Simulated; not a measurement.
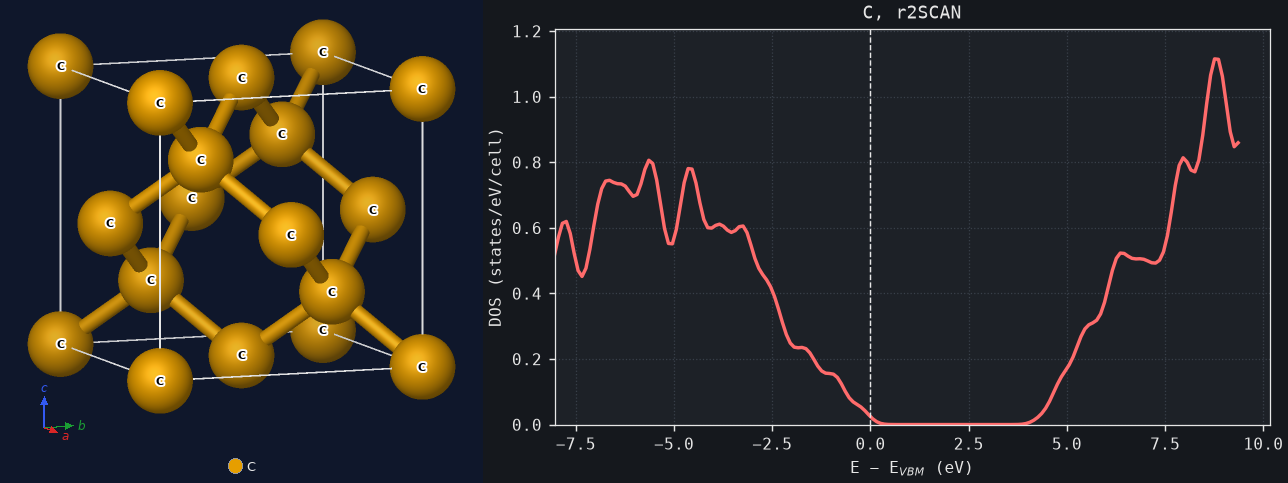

Density of states, beside the structure. Energies are counted from the top of the valence band. The DOS curve is built from the levels of the k mesh with Gaussians 0.55 eV wide, which also blur the band edges; ripples of that width can come from the mesh.

System: diamond-type C, space group Fd-3m, 2 atoms in the primitive cell; cubic a = 3.567 Å.

Method: r2SCAN, all-electron LAPW, no spin polarisation, no spin-orbit coupling, 13×13×13 k mesh.

Metal or insulator, going by the density of states?

There is a gap; over the k points computed it is 4.35 eV (indirect; the smallest direct gap on the k mesh is 5.87 eV).

LDA, GGA and most meta-GGA functionals understate gaps. At ambient pressure diamond is metastable; the stable form of carbon is graphite.

Run time: the r2SCAN band structure behind this (2 atoms in its input) needed 19 s of wall time on one thread of Intel Xeon at 2.5 GHz (Skylake/Cascade Lake), with a peak memory of 0.29 GiB. The host was shared, so the time is rough. The program was a development build.
